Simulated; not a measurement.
## Energy of FeS$_{2}$ along an even scaling of the cell

System: FeS$_{2}$ (Pnnm, 6 atoms in the cell).
Method: Kohn-Sham DFT of a periodic cell, PBE, all-electron LAPW, scalar-relativistic, spin-polarised.

The 7 runs differ only in the geometry, by an even scaling of the cell at fixed fractional positions. The structure derives from an entry of the Crystallography Open Database.

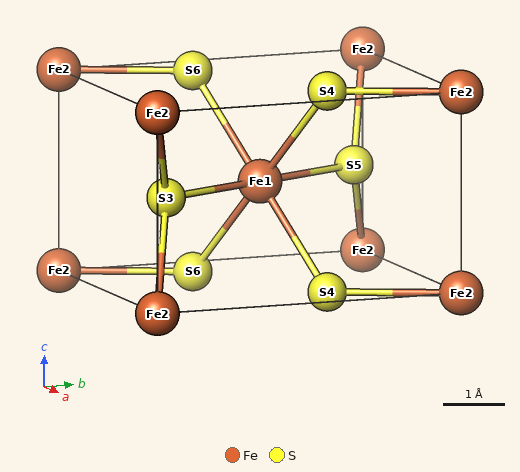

Figure 1. The structure of run 4 (ball-and-stick view of the cell of the calculation, seen slightly off an axis; atoms are numbered from 1 in the order of the input).

## Input of run 4
```yaml
crystal:
  lattice:
    - [4.44, 0.0, 0.0]
    - [0.0, 5.39, 0.0]
    - [0.0, 0.0, 3.37]
  atoms:
    - { symbol: Fe, position: [0.5, 0.5, 0.5], spin: 3.0 }
    - { symbol: Fe, position: [0.0, 0.0, 0.0], spin: 3.0 }
    - { symbol: S, position: [0.703, 0.125, 0.5] }
    - { symbol: S, position: [0.797, 0.625, 0.0] }
    - { symbol: S, position: [0.297, 0.875, 0.5] }
    - { symbol: S, position: [0.203, 0.375, 0.0] }
kpoints:
  mp_grid: { grid: [6, 5, 8] }
scf:
  occupations: { method: fermi_dirac, width: 0.05 }
hamiltonian:
  xc: pbe
  pseudopotentials: { kind: all_electron, lapw: { basis_error: 0.001 } }
magnetization:
  spin_polarized: true
output:
  forces: true
  stress: true
  eigenvalues: true
```

Command:
```bash
dft run input.yaml --threads 4 --pin off --max-ram 14336MiB --backend cpu --events-out ev --progress --plain --runs-dir out
```

Lattice vectors (Å) and fractional positions of run 4:
```
   4.440000    0.000000    0.000000
   0.000000    5.390000    0.000000
   0.000000    0.000000    3.370000
Fe  0.500000  0.500000  0.500000
Fe  0.000000  0.000000  0.000000
S   0.703000  0.125000  0.500000
S   0.797000  0.625000  0.000000
S   0.297000  0.875000  0.500000
S   0.203000  0.375000  0.000000
```

Run 3 differs from it as follows:
```diff
-    - [4.44, 0.0, 0.0]
-    - [0.0, 5.39, 0.0]
-    - [0.0, 0.0, 3.37]
+    - [4.4102004444, 0.0, 0.0]
+    - [0.0, 5.3538244134, 0.0]
+    - [0.0, 0.0, 3.3473818688]
```

## Results, with one run withheld

```tsv
run	volume per atom (Å³)	free energy per atom, from the lowest run given (meV)	pressure (GPa)	gap on the mesh (eV)
1	12.635	33.54	12.64	1.12
2	12.904	15.93	8.44	1.06
3	13.173	?	?	?
4	13.442	0.00	1.34	0.94
5	13.710	0.32	−1.65	0.88
6	13.979	5.39	−4.32	0.83
7	14.248	14.69	−6.71	0.78
```

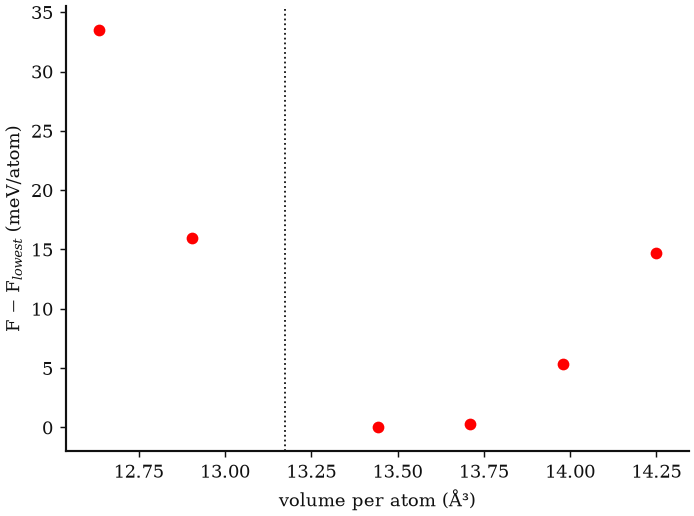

Figure 2. Free energy per atom of the runs given; the dotted line marks run 3.

What should run 3 give?

A cubic polynomial in V^(−2/3) (the Birch–Murnaghan form), fitted to the 6 runs given, misses them by under 0.01 meV per atom. With x = V^(−2/3) − 0.17667 Å⁻², it reads F = −0.17944 + 741.78 x + 4.6957e+05 x² + 9.2491e+05 x³ (meV per atom). At run 3 it gives 4.99 meV per atom, and the run itself gives 4.99. The slope of the fit gives a pressure −dF/dV of 4.68 GPa there, and the run prints 4.69 GPa. The fit has its minimum at 13.558 Å³ per atom, where V d²F/dV² gives 152 GPa. Cell shape and fractional positions are held, so this is the stiffness under even scaling; the relaxed bulk modulus wasn't computed. The gap on the mesh goes, without turning, from 1.12 eV in run 1 to 0.78 eV in run 7; run 3 has 1.00 eV. These are gaps of this functional on this mesh, which can miss the band edges; they aren't the measured gap.

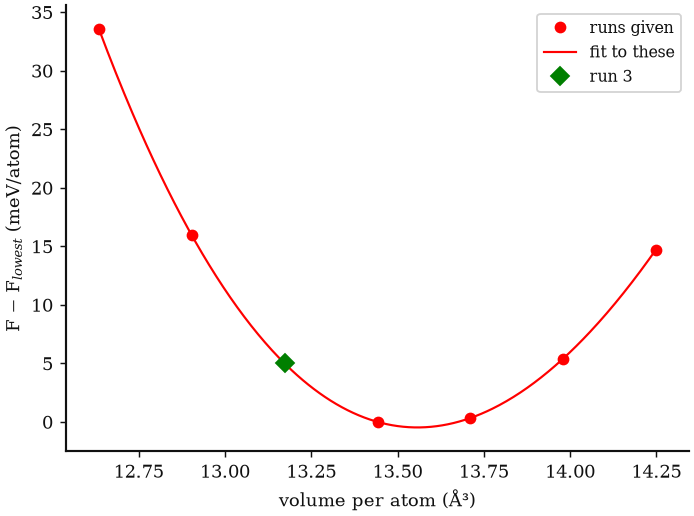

Figure 3. The fit and the withheld run.

## Output, shortened to warnings, some set-up lines, iterations and results (run 3)
```
WARN: the starting moments were not kept: the SCF closed with an absolute magnetisation of 6.3e-6 μB, where they sum to 6 μB in size (2 sites). That is at most 0.1 of that sum. Measured as dr2_m measures the in/out step, that magnetisation stands 2.0e-12 eV from none, at or under the dr2_threshold of 1.0e-7 eV: it is no larger than a step whose dr2_m would equal this threshold. The system may …
Basis set: ecut = 324.3937469492478 eV, 1031 PW (Γ), exchange–correlation at level 2
Symmetry: 8 space group operations
k-points: 60 of 240
Initial density: superposition of atomic densities (chi_scale 0.1, normalization cell, long waves kept (reshape's long-wave potential 0.00 eV rms))
[...]
SCF iter   1: F=—  HF=-112723.942460 eV  |F-HF|=—  |Δ(HF+E_count)|=         —  Δρ=9.37e-2 (↑6.07e-2 ↓9.37e-2)  dr2=4.16e0  dr2_m=3.92e0  M=0.022 μB ∫|m|=0.986 μB  β_m=0.30  …
SCF iter   2: F=—  HF=-112723.220894 eV  |F-HF|=—  |Δ(HF+E_count)|=   7.22e-1  Δρ=6.50e-2 (↑4.68e-2 ↓6.50e-2)  dr2=1.70e0  dr2_m=2.05e0  M=0.001 μB ∫|m|=0.756 μB  β_m=0.65  …
SCF iter   3: F=—  HF=-112723.842320 eV  |F-HF|=—  |Δ(HF+E_count)|=   6.21e-1  Δρ=2.71e-2 (↑2.08e-2 ↓2.71e-2)  dr2=3.00e0  dr2_m=7.43e-3  M=0.000 μB ∫|m|=0.152 μB  β_m=0.47  …
SCF iter   4: F=—  HF=-112722.009025 eV  |F-HF|=—  |Δ(HF+E_count)|=    1.83e0  Δρ=5.13e-3 (↑5.13e-3 ↓3.63e-3)  dr2=5.37e-2  dr2_m=2.61e-3  M=0.000 μB ∫|m|=0.109 μB  β_m=0.74  …
SCF iter   5: F=—  HF=-112722.047507 eV  |F-HF|=—  |Δ(HF+E_count)|=         —  Δρ=2.55e-3 (↑2.55e-3 ↓1.59e-3)  dr2=1.31e-2  dr2_m=3.93e-4  M=0.000 μB ∫|m|=0.051 μB  β_m=0.87  …
SCF iter   6: F=—  HF=-112722.053278 eV  |F-HF|=—  |Δ(HF+E_count)|=   5.77e-3  Δρ=5.15e-4 (↑5.07e-4 ↓5.15e-4)  dr2=1.21e-3  dr2_m=7.66e-6  M=0.000 μB ∫|m|=0.007 μB  β_m=0.90  …
SCF iter   7: F=—  HF=-112722.053478 eV  |F-HF|=—  |Δ(HF+E_count)|=   2.00e-4  Δρ=1.76e-4 (↑1.76e-4 ↓1.48e-4)  dr2=1.24e-4  dr2_m=3.62e-7  M=-0.000 μB ∫|m|=0.001 μB  β_m=0.95 …
SCF iter   8: F=—  HF=-112722.053516 eV  |F-HF|=—  |Δ(HF+E_count)|=   3.72e-5  Δρ=3.07e-5 (↑3.07e-5 ↓2.64e-5)  dr2=2.75e-6  dr2_m=1.31e-7  M=-0.000 μB ∫|m|=0.001 μB  β_m=0.98 …
SCF iter   9: F=—  HF=-112722.053517 eV  |F-HF|=—  |Δ(HF+E_count)|=   1.65e-6  Δρ=8.01e-6 (↑7.29e-6 ↓8.01e-6)  dr2=1.81e-7  dr2_m=4.76e-9  M=-0.000 μB ∫|m|=0.000 μB  β_m=0.99 …
SCF iter  10: F=—  HF=-112722.053517 eV  |F-HF|=—  |Δ(HF+E_count)|=   1.34e-7  Δρ=2.08e-6 (↑2.08e-6 ↓1.91e-6)  dr2=1.52e-8  dr2_m=3.77e-11  M=0.000 μB ∫|m|=0.000 μB  β_m=0.99 …
SCF iter  11: F=—  HF=-112722.053517 eV  |F-HF|=—  |Δ(HF+E_count)|=   9.34e-9  Δρ=5.25e-7 (↑5.25e-7 ↓5.04e-7)  dr2=9.83e-10  dr2_m=9.69e-12  M=0.000 μB ∫|m|=0.000 μB  …
SCF iter  12: F=-112722.053517 eV  HF=-112722.053517 eV  |F-HF|=1.46e-11  |Δ(HF+E_count)|=  6.11e-10  Δρ=1.69e-7 (↑1.69e-7 ↓1.37e-7)  dr2=7.62e-11  dr2_m=3.29e-12  M=0.000 μB …
SCF 1 converged in 12 iterations: F = -112722.053517 eV  dr2 = 7.62e-11
WARN: the starting moments were not kept: the SCF closed with an absolute magnetisation of 6.3e-6 μB, where they sum to 6 μB in size (2 sites). That is at most 0.1 of that sum. Measured as dr2_m measures the in/out step, that magnetisation stands 2.0e-12 eV from none, at or under the dr2_threshold …
SCF converged after 12 iterations
Magnetization: 0.0000 μB (44.0000 up, 44.0000 down)
Absolute magnetization: 0.0000 μB (∫|ρ↑−ρ↓|)
Spin contamination: 0.0000 ħ² per cell (⟨S²⟩ above its minimum at these occupations)
Per-site moments (μB) at R_I (Å): [(1.550986130638421e-6, 1.212838811670898), (1.550986130638421e-6, 1.212838811670898), (-4.6662650099449365e-7, 0.9854116588349879), (-4.6662650099449365e-7, 0.9854116588349879), (-4.6662650099449365e-7, 0.9854116588349879), (-4.6662650099449365e-7, …
Free energy (F): -112722.053517 eV
Harris-Foulkes:  -112722.053517 eV  (|F-HF|=1.46e-11)
Internal energy: -112722.053508 eV  (E = F + TS)
E sigma→0 (E₀):  -112722.053513 eV
Entropy (-TS):   -0.000009 eV (-0.001 meV/atom)
Fermi energy:    14.465781 eV
--- Per-component energies (eV) ---
  E_band       = -5255.788418
  E_kinetic    = 113869.492269
  E_xc         = -5841.866097
  E_electrostatic = -220749.679681  (all electrons and nuclei)
[...]
```

Warnings of the run: some starting moments were not kept. Semilocal DFT without U tends to delocalise the d electrons of such compounds and to underestimate the gap.

Timing: 7 timed runs behind this (PBE single point; inputs of 6 atoms) took 47 to 63 s of wall time each (median 58 s), on 4 threads of AMD EPYC 7R13 (Zen 3). The hosts were shared, and the program was a development build.
